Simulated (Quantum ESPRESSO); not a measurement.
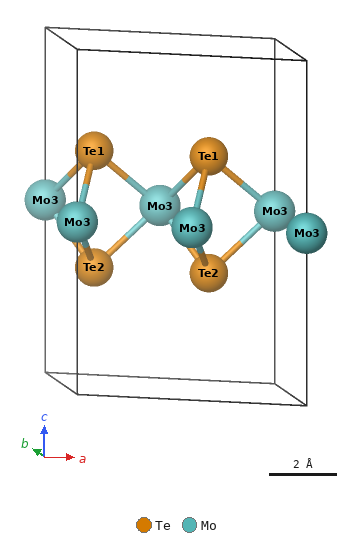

The structure (ball-and-stick view of the 2 × 1 repeat of the cell, with the vacuum cut short, seen slightly off an axis; atoms are numbered from 1 in the order of the input). An atom can appear more than once, as a periodic image. Near neighbours in the periodic cell (some may lie outside the picture): Te has 3 Mo at 2.73 Å; Mo has 6 Te at 2.73 Å.

**Band-structure run of MoTe2 (part 1 of 2)**

System: MoTe2 (P-6m2, 3 atoms in the cell).
Method: Kohn-Sham DFT of a periodic cell, PBEsol, GBRV 1.5 PBEsol, no spin polarisation (Quantum ESPRESSO 7.5).

The structure derives from a Materials Project entry.

### What the program printed
```
This program is part of the open-source Quantum ESPRESSO suite
     for quantum simulation of materials; please cite
         "P. Giannozzi et al., J. Phys.:Condens. Matter 21 395502 (2009);
         "P. Giannozzi et al., J. Phys.:Condens. Matter 29 465901 (2017);
         "P. Giannozzi et al., J. Chem. Phys. 152 154105 (2020);
          URL
     in publications or presentations arising from this work. More details at

     Message from routine setup:
     using ibrav=0 with symmetry is DISCOURAGED, use correct ibrav instead

     K-points division:     npool     =       2
     Subspace diagonalization in iterative solution of the eigenvalue problem:
     a serial algorithm will be used

     G-vector sticks info
     --------------------
     sticks:   dense  smooth     PW     G-vecs:    dense   smooth      PW
     Sum        1135     559    163               149835    52935    8651

     Using Slab Decomposition

     bravais-lattice index     =            0
     lattice parameter (alat)  =       8.0000  a.u.
     unit-cell volume          =    1298.1316 (a.u.)^3
     number of atoms/cell      =            3
     number of atomic types    =            2
     number of electrons       =        26.00
     number of Kohn-Sham states=           20
     kinetic-energy cutoff     =      45.0000  Ry
     charge density cutoff     =     360.0000  Ry
     scf convergence threshold =      6.0E-10
     mixing beta               =       0.5000
     number of iterations used =            8  plain     mixing
     Exchange-correlation= SLA  PW   PSX  PSC
                           (   1   4  10   8   0   0   0)

     celldm(1)=   8.000000  celldm(2)=   0.000000  celldm(3)=   0.000000
     celldm(4)=   0.000000  celldm(5)=   0.000000  celldm(6)=   0.000000

     crystal axes: (cart. coord. in units of alat)
               a(1) = (   0.840983   0.000000   0.000000 )
               a(2) = (  -0.420492   0.728313   0.000000 )
               a(3) = (   0.000000   0.000000   4.139459 )

     reciprocal axes: (cart. coord. in units 2 pi/alat)
               b(1) = (  1.189085  0.686518 -0.000000 )
               b(2) = (  0.000000  1.373037  0.000000 )
               b(3) = (  0.000000 -0.000000  0.241577 )

     PseudoPot. # 1 for Te read from file:
     te_pbesol_v1.uspp.F.UPF
     Pseudo is Ultrasoft + core correction, Zval =  6.0
     Generated by new atomic code, or converted to UPF format
     Using radial grid of  891 points,  5 beta functions with:
                l(1) =   0
                l(2) =   0
                l(3) =   1
                l(4) =   1
                l(5) =   2
     Q(r) pseudized with  6 coefficients,  rinner =    1.800   1.800   1.800
                                                       1.800   1.800

     PseudoPot. # 2 for Mo read from file:
     mo_pbesol_v1.uspp.F.UPF
     Pseudo is Ultrasoft + core correction, Zval = 14.0
     Generated by new atomic code, or converted to UPF format
     Using radial grid of  889 points,  6 beta functions with:
                l(1) =   0
                l(2) =   0
                l(3) =   1
                l(4) =   1
                l(5) =   2
                l(6) =   2
     Q(r) pseudized with  6 coefficients,  rinner =    1.000   1.000   1.000
                                                       1.000   1.000

     atomic species   valence    mass     pseudopotential
     Te                6.00   127.60000     Te( 1.00)
     Mo               14.00    95.95000     Mo( 1.00)

     12 Sym. Ops. (no inversion) found

   Cartesian axes

     site n.     atom                  positions (alat units)
         1        Te     tau(   1) = (  -0.0000000   0.4855418   0.4228231  )
         2        Te     tau(   2) = (  -0.0000000   0.4855418   3.7166356  )
         3        Mo     tau(   3) = (   0.0000000   0.0000000   0.0000000  )

     number of k points=    24  Fermi-Dirac smearing, width (Ry)=  0.0037
                       cart. coord. in units 2pi/alat
        k(    1) = (   0.0000000   0.0000000   0.0000000), wk =   0.0123457
        k(    2) = (   0.0000000   0.0000000  -0.1207887), wk =   0.0123457
        k(    3) = (   0.0000000   0.1525596   0.0000000), wk =   0.0740741
        k(    4) = (   0.0000000   0.1525596  -0.1207887), wk =   0.0740741
        k(    5) = (   0.0000000   0.3051192   0.0000000), wk =   0.0740741
        k(    6) = (   0.0000000   0.3051192  -0.1207887), wk =   0.0740741
        k(    7) = (   0.0000000   0.4576788   0.0000000), wk =   0.0740741
        k(    8) = (   0.0000000   0.4576788  -0.1207887), wk =   0.0740741
        k(    9) = (   0.0000000   0.6102385   0.0000000), wk =   0.0740741
        k(   10) = (   0.0000000   0.6102385  -0.1207887), wk =   0.0740741
        k(   11) = (   0.1321205   0.2288394   0.0000000), wk =   0.0740741
        k(   12) = (   0.1321205   0.2288394  -0.1207887), wk =   0.0740741
        k(   13) = (   0.1321205   0.3813990   0.0000000), wk =   0.1481481
        k(   14) = (   0.1321205   0.3813990  -0.1207887), wk =   0.1481481
        k(   15) = (   0.1321205   0.5339586   0.0000000), wk =   0.1481481
        k(   16) = (   0.1321205   0.5339586  -0.1207887), wk =   0.1481481
        k(   17) = (   0.1321205   0.6865183   0.0000000), wk =   0.0740741
        k(   18) = (   0.1321205   0.6865183  -0.1207887), wk =   0.0740741
        k(   19) = (   0.2642410   0.4576788   0.0000000), wk =   0.0740741
        k(   20) = (   0.2642410   0.4576788  -0.1207887), wk =   0.0740741
        k(   21) = (   0.2642410   0.6102385   0.0000000), wk =   0.1481481
        k(   22) = (   0.2642410   0.6102385  -0.1207887), wk =   0.1481481
        k(   23) = (   0.3963615   0.6865183   0.0000000), wk =   0.0246914
        k(   24) = (   0.3963615   0.6865183  -0.1207887), wk =   0.0246914

     Dense  grid:   149835 G-vectors     FFT dimensions: (  45,  45, 216)

     Smooth grid:    52935 G-vectors     FFT dimensions: (  30,  30, 144)

     Initial potential from superposition of free atoms

     starting charge      25.9986, renormalised to      26.0000

     negative rho (up, down):  8.199E-04 0.000E+00
     Starting wfcs are   21 randomized atomic wfcs

     Self-consistent Calculation

     iteration #  1     ecut=    45.00 Ry     beta= 0.50
     Davidson diagonalization with overlap
     ethr =  1.00E-02,  avg # of iterations =  5.3

     negative rho (up, down):  7.441E-04 0.000E+00

     total energy              =    -191.95270564 Ry
     estimated scf accuracy    <       0.54194820 Ry

     iteration #  2     ecut=    45.00 Ry     beta= 0.50
     Davidson diagonalization with overlap
     ethr =  2.08E-03,  avg # of iterations =  6.0

     negative rho (up, down):  1.093E-07 0.000E+00

     total energy              =    -191.80755368 Ry
     estimated scf accuracy    <       4.29283856 Ry

     iteration #  3     ecut=    45.00 Ry     beta= 0.50
     Davidson diagonalization with overlap
     ethr =  2.08E-03,  avg # of iterations =  3.3

     negative rho (up, down):  9.134E-07 0.000E+00

     total energy              =    -192.25489978 Ry
     estimated scf accuracy    <       0.01980740 Ry

     iteration #  4     ecut=    45.00 Ry     beta= 0.50
     Davidson diagonalization with overlap
     ethr =  7.62E-05,  avg # of iterations =  5.6

     negative rho (up, down):  1.094E-04 0.000E+00

     total energy              =    -192.25629602 Ry
     estimated scf accuracy    <       0.00473864 Ry

     iteration #  5     ecut=    45.00 Ry     beta= 0.50
     Davidson diagonalization with overlap
     ethr =  1.82E-05,  avg # of iterations =  4.3

     negative rho (up, down):  5.512E-04 0.000E+00

     total energy              =    -192.25716831 Ry
     estimated scf accuracy    <       0.00024774 Ry

     iteration #  6     ecut=    45.00 Ry     beta= 0.50
     Davidson diagonalization with overlap
     ethr =  9.53E-07,  avg # of iterations =  5.9

     negative rho (up, down):  5.914E-04 0.000E+00

     total energy              =    -192.25719903 Ry
     estimated scf accuracy    <       0.00015756 Ry

     iteration #  7     ecut=    45.00 Ry     beta= 0.50
     Davidson diagonalization with overlap
     ethr =  6.06E-07,  avg # of iterations =  1.3

     negative rho (up, down):  6.596E-04 0.000E+00

     total energy              =    -192.25721781 Ry
     estimated scf accuracy    <       0.00000189 Ry

     iteration #  8     ecut=    45.00 Ry     beta= 0.50
     Davidson diagonalization with overlap
     ethr =  7.25E-09,  avg # of iterations =  4.3

     negative rho (up, down):  6.855E-04 0.000E+00

     total energy              =    -192.25721907 Ry
     estimated scf accuracy    <       0.00000326 Ry

     iteration #  9     ecut=    45.00 Ry     beta= 0.50
     Davidson diagonalization with overlap
     ethr =  7.25E-09,  avg # of iterations =  1.5

     negative rho (up, down):  6.861E-04 0.000E+00

     total energy              =    -192.25721923 Ry
     estimated scf accuracy    <       0.00000024 Ry

     iteration # 10     ecut=    45.00 Ry     beta= 0.50
     Davidson diagonalization with overlap
     ethr =  9.06E-10,  avg # of iterations =  2.5

     negative rho (up, down):  6.861E-04 0.000E+00

     total energy              =    -192.25721928 Ry
     estimated scf accuracy    <          4.1E-09 Ry

     iteration # 11     ecut=    45.00 Ry     beta= 0.50
     Davidson diagonalization with overlap
     ethr =  1.58E-11,  avg # of iterations =  4.1

     negative rho (up, down):  6.858E-04 0.000E+00

     total energy              =    -192.25721928 Ry
     estimated scf accuracy    <          1.6E-09 Ry

     iteration # 12     ecut=    45.00 Ry     beta= 0.50
     Davidson diagonalization with overlap
     ethr =  6.19E-12,  avg # of iterations =  2.0

     negative rho (up, down):  6.857E-04 0.000E+00

     End of self-consistent calculation

          k = 0.0000 0.0000 0.0000 (  6557 PWs)   bands (ev):

   -59.8577 -34.0236 -33.9201 -33.9201 -11.8223 -10.8443  -4.1914  -0.9334
    -0.9334  -0.8716  -0.1368  -0.1368   0.3964   3.8148   3.8148   4.0977
     4.0977   4.8956   5.4549   6.0566

          k = 0.0000 0.0000-0.1208 (  6574 PWs)   bands (ev):

   -59.8577 -34.0236 -33.9201 -33.9201 -11.8223 -10.8443  -4.1914  -0.9334
    -0.9334  -0.8716  -0.1368  -0.1368   0.3964   3.8148   3.8148   4.0977
     4.0977   5.0617   5.1200   6.5380

          k = 0.0000 0.1526 0.0000 (  6607 PWs)   bands (ev):

   -59.8567 -34.0207 -33.9338 -33.9233 -11.6577 -10.7312  -4.0116  -1.3099
    -1.2155  -0.7974  -0.3564   0.0039   0.3653   3.2298   3.2713   3.7545
     3.9677   5.1397   5.6576   6.3474

          k = 0.0000 0.1526-0.1208 (  6622 PWs)   bands (ev):

   -59.8567 -34.0208 -33.9338 -33.9233 -11.6577 -10.7312  -4.0116  -1.3099
    -1.2156  -0.7975  -0.3564   0.0039   0.3653   3.2297   3.2717   3.7545
     3.9678   5.2625   5.3930   6.7321

          k = 0.0000 0.3051 0.0000 (  6616 PWs)   bands (ev):

   -59.8543 -34.0135 -33.9683 -33.9315 -11.1947 -10.4150  -3.5668  -2.2181
    -1.9212  -0.8237  -0.4305  -0.2188   0.1299   2.3981   2.9208   3.0838
     4.2337   5.6633   6.2242   6.8057

          k = 0.0000 0.3051-0.1208 (  6602 PWs)   bands (ev):

   -59.8543 -34.0134 -33.9683 -33.9314 -11.1947 -10.4150  -3.5668  -2.2181
    -1.9212  -0.8237  -0.4305  -0.2188   0.1299   2.3982   2.9206   3.0838
     4.2337   5.8440   5.8733   7.2554

          k = 0.0000 0.4577 0.0000 (  6624 PWs)   bands (ev):

   -59.8515 -34.0072 -34.0051 -33.9407 -10.5483  -9.9833  -3.6757  -2.8754
    -2.7380  -1.2580  -0.6104  -0.1589   0.0334   2.2664   2.5146   3.4150
     4.3974   6.2250   6.5709   6.8475

          k = 0.0000 0.4577-0.1208 (  6608 PWs)   bands (ev):

   -59.8515 -34.0072 -34.0051 -33.9406 -10.5483  -9.9833  -3.6757  -2.8754
    -2.7380  -1.2580  -0.6104  -0.1589   0.0334   2.2664   2.5146   3.4148
     4.3974   6.2527   6.6551   6.6832

          k = 0.0000 0.6102 0.0000 (  6624 PWs)   bands (ev):

   -59.8496 -34.0325 -33.9997 -33.9466 -10.0030  -9.6365  -4.4753  -3.6108
    -2.5801  -1.5050  -0.7751  -0.0126   0.3667   2.2182   2.4471   3.9532
     4.4526   4.8904   6.6421   7.1693

          k = 0.0000 0.6102-0.1208 (  6630 PWs)   bands (ev):
```

Timing: the PBEsol band structure behind this (3 atoms in its input) took 74 s (wall time) on 2 MPI ranks of Intel Xeon 6975P-C (Granite Rapids). The host was shared, so the time is rough.
